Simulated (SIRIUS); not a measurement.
# CoO: 7 runs along one coordinate

System: CoO (2 atoms in the cell).
Method: Kohn-Sham DFT of a periodic cell, PBEsol, dojo-sr-pbesol-0.4.1-standard, spin-polarised (SIRIUS 7.12.0).

The 7 runs differ only in the geometry, by an even scaling of the cell at fixed fractional positions. The structure derives from a Materials Project entry.

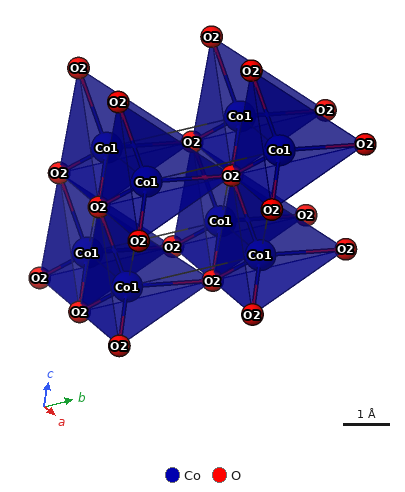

Figure 1. The structure of run 4 (polyhedral view of the cell of the calculation, seen slightly off an axis; polyhedra are completed across the faces of the cell; atoms are numbered from 1 in the order of the input).

**Input of run 4**
```
{
  "control": {
    "processing_unit": "cpu",
    "verbosity": 2,
    "num_bands_to_print": 19,
    "print_forces": true,
    "print_stress": true
  },
  "parameters": {
    "electronic_structure_method": "pseudopotential",
    "xc_functionals": ["XC_GGA_X_PBE_SOL", "XC_GGA_C_PBE_SOL"],
    "gk_cutoff": 9.8,
    "pw_cutoff": 19.6,
    "ngridk": [10, 10, 10],
    "shiftk": [0, 0, 0],
    "smearing": "fermi_dirac",
    "smearing_width": 0.0018374661,
    "num_bands": 19,
    "num_mag_dims": 1,
    "num_dft_iter": 100,
    "energy_tol": 1e-08,
    "density_tol": 1e-06
  },
  "iterative_solver": {
    "type": "davidson",
    "min_tolerance": 1e-10
  },
  "mixer": {
    "type": "anderson",
    "beta": 0.5,
    "max_history": 8
  },
  "settings": {
    "tol_ne": 1e-10,
    "pseudo_grid_cutoff": 6.5,
    "smooth_initial_mag": true
  },
  "unit_cell": {
    "lattice_vectors": [
      [3.027756692254, 1.748076141301, 4.849927089491],
      [-3.027756692254, 1.748076141301, 4.849927089491],
      [0.0, -3.496152282603, 4.849927089491]
    ],
    "atom_coordinate_units": "lattice",
    "atom_types": ["Co", "O"],
    "atom_files": {
      "O": "O.json",
      "Co": "Co.json"
    },
    "atoms": {
      "Co": [
        [0.99897832, 0.99897832, 0.99897832, 0.0, 0.0, 2.0]
      ],
      "O": [
        [0.75102103, 0.75102103, 0.75102103, 0.0, 0.0, 0.0]
      ]
    }
  }
}
```

Command:
```bash
upf_to_json O.upf
upf_to_json Co.upf
OMP_NUM_THREADS=4 sirius.scf --input=sirius.json --output=out.json --task=0
```

Lattice vectors (Å) and fractional positions of run 4:
```
   1.602220    0.925042    2.566471
  -1.602220    0.925042    2.566471
   0.000000   -1.850084    2.566471
Co  0.998978  0.998978  0.998978
O   0.751021  0.751021  0.751021
```

Run 5 differs from it as follows:
```diff
-      [3.027756692254, 1.748076141301, 4.849927089491],
-      [-3.027756692254, 1.748076141301, 4.849927089491],
-      [0.0, -3.496152282603, 4.849927089491]
+      [3.047808645516, 1.759653141924, 4.882046747991],
+      [-3.047808645516, 1.759653141924, 4.882046747991],
+      [0.0, -3.519306283659, 4.882046747991]
```

**Results, with one run withheld**

```csv
run,volume per atom (Å³),"free energy per atom, from the lowest run given (meV)",pressure (GPa),gap on the mesh (eV)
1,10.727,0.00,−1.33,0.00
2,10.955,3.25,−3.35,0.00
3,11.183,9.49,−5.53,0.00
4,11.411,18.89,−7.74,0.00
5,11.640,?,?,?
6,11.868,46.88,−11.92,0.00
7,12.096,65.17,−13.82,0.01
```

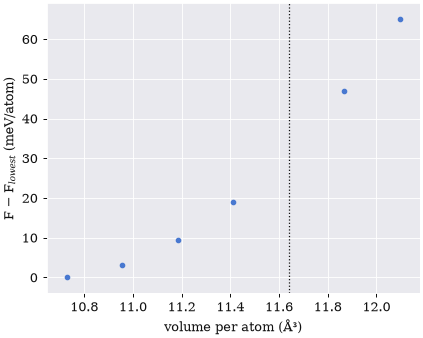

Figure 2. Free energy per atom of the runs given; the dotted line marks run 5.

Estimate the energy of run 5 from the others.

A cubic polynomial in V^(−2/3) (the Birch–Murnaghan form), fitted to the 6 runs given, misses them by at most 0.04 meV per atom. With x = V^(−2/3) − 0.19793 Å⁻², it reads F = 16.371 − 3848.3 x + 2.423e+05 x² − 2.4272e+06 x³ (meV per atom). At run 5 it gives 31.41 meV per atom, and the run itself gives 31.40. The slope of the fit gives a pressure −dF/dV of −9.81 GPa there, and the run prints −9.89 GPa. The two needn't agree exactly: the fit is approximate, and the printed stress is taken on a finite basis. The fit has no minimum inside this range.

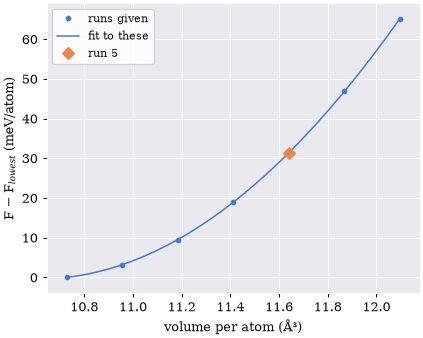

Figure 3. The fit and the withheld run.

**Some lines of the output (run 5)**
```
[...]
[find] Efermi                         :       0.39775145
[find] Total energy                   :    -169.27687631 (Ha),    -338.55375263 (Ry)
[find] Free energy (E-TS)             :    -169.27758164 (Ha),    -338.55516327 (Ry)
[find] Efermi                         :       0.39778762
[find] Total energy                   :    -169.27687691 (Ha),    -338.55375382 (Ry)
[find] Free energy (E-TS)             :    -169.27758165 (Ha),    -338.55516330 (Ry)
[find] Efermi                         :       0.39779455
[find] Total energy                   :    -169.27687704 (Ha),    -338.55375408 (Ry)
[find] Efermi                         :       0.39779882
[find] Total energy                   :    -169.27687702 (Ha),    -338.55375403 (Ry)
[find] Efermi                         :       0.39779785
[find] Total energy                   :    -169.27687702 (Ha),    -338.55375404 (Ry)
[find] Efermi                         :       0.39779814
[find] Efermi                         :       0.39779835
```

Cost: 7 timed runs behind this (PBEsol single point; inputs of 2 atoms) needed 67 to 93 s of wall time each (median 73 s), on 4 threads of Intel Xeon 6975P-C (Granite Rapids). The hosts were shared with other jobs, which can slow a run.
